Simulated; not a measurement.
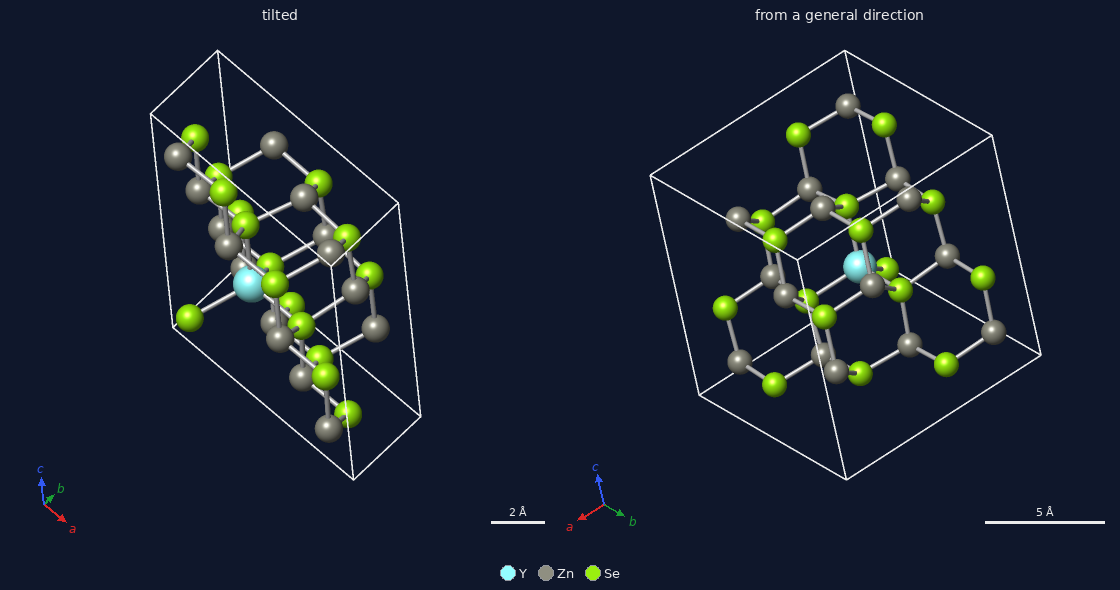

A ball-and-stick rendering, viewed slightly off an axis and from a general direction. The parallelepiped is the supercell. The host is ZnSe, in a cell of 32 sites, and the cell carries a charge of +1.

> What kind of defect was put in?

Yttrium on a zinc site (a substitutional impurity). It is bonded to four Se in a tetrahedral arrangement at about 2.7 Å.

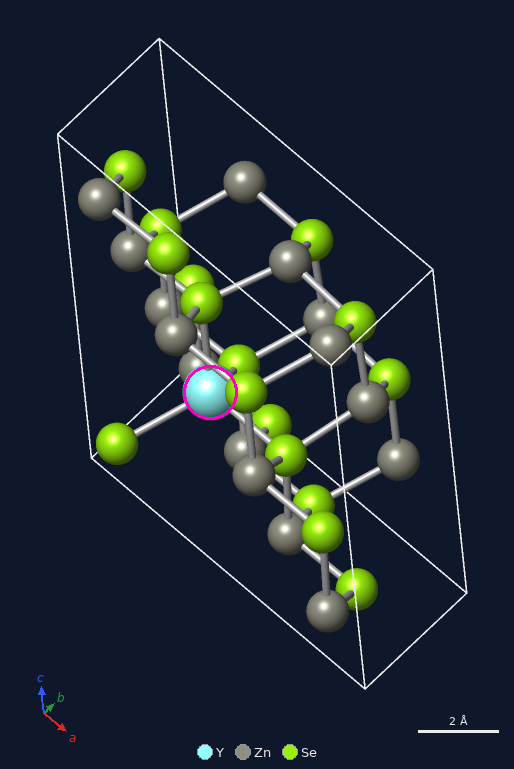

The same cell with a ring at the defect's site.

The atoms were relaxed in the host's cell with the program, DFT PBEsol, scalar-relativistic, plane waves, PAW.

Timing: the PBEsol relaxation behind this (32 atoms in its input) took 40 s of wall time on 8 threads of Arm Neoverse V1, with a peak memory of 2.2 GiB. The machine was shared, so the time is rough. The program was a development build.
